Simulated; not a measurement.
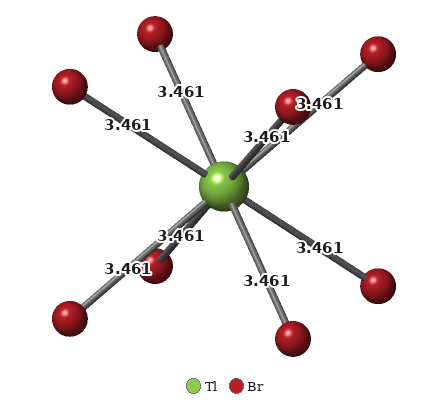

The surroundings of site Tl1 (at 0.000, 0.000, 0.000) in TlBr (Pm-3m, No. 221), with bond lengths in Å.

Origin of the cell: a calculation's input that goes back to an entry of the Crystallography Open Database (an earlier step may have relaxed or displaced it).

```xyz
2
Lattice="3.9962 0.0000 0.0000 0.0000 3.9962 0.0000 0.0000 0.0000 3.9962" Properties=species:S:1:pos:R:3 pbc="T T T"
Tl    0.0000    0.0000    0.0000
Br    1.9981    1.9981    1.9981
```

Bond valence s = exp((R0 − d)/b), R0 fitted to published crystal structures with b = 0.37 Å; R0 in Å: Tl+–Br 2.649.

**Calculate the bond-valence sum of Tl1 from the bonds drawn.**

8 × 0.111 = 0.89 v.u., against a formal valence of 1: underbonded (bonds long for this ion) by 0.11.

**And over the whole structure?**

| site | x, y, z | formal valence | bond-valence sum | difference |
| --- | --- | --- | --- | --- |
| Tl1 | 0.000, 0.000, 0.000 | +1 | 0.89 | -0.11 |
| Br1 | 0.500, 0.500, 0.500 | −1 | 0.89 | -0.11 |

These sums include all anions within 5 Å. The global instability index (root mean square of the differences over all atoms) is 0.11 v.u.: moderate strain, common in real structures. The cell was not relaxed for this table, and a volume that is off by a few per cent shifts all sums together.

The r2SCAN single point behind this (2 atoms in its input) needed 5.1 s of wall time on one thread (processor not recorded). The program was a development build.
